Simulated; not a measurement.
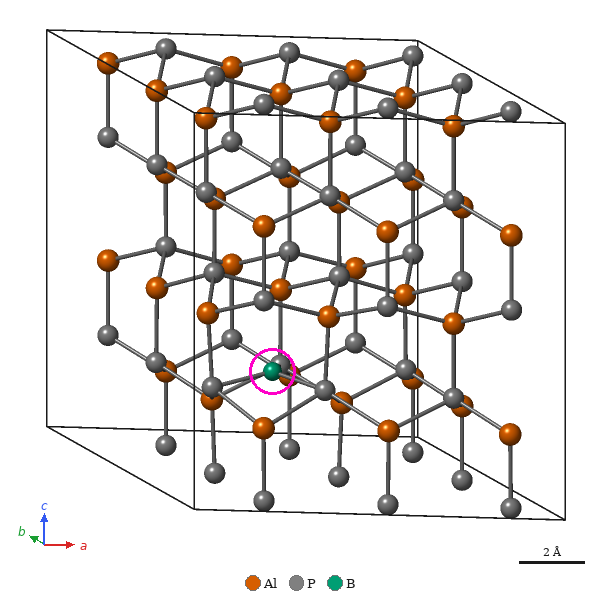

Structure drawing (ball-and-stick), viewed slightly off an axis. The lines enclose the supercell; boundary atoms appear with their images. The host is AlP, in a cell of 72 sites, and the cell carries a charge of +1. A ring marks the defect's site.

**What kind of defect was put in?**

An interstitial boron atom. It is bonded to three P in a trigonal planar arrangement at about 2.1 Å.

The atoms were relaxed in the host's cell with DFT PBE, scalar-relativistic, plane waves, PAW.

A run of the PBE relaxation behind this (73 atoms in its input) needed 1.7 min (wall time) on 4 threads of Arm Neoverse N1, with a peak memory of 1.4 GiB. The machine was shared with other jobs. The program was a development build.
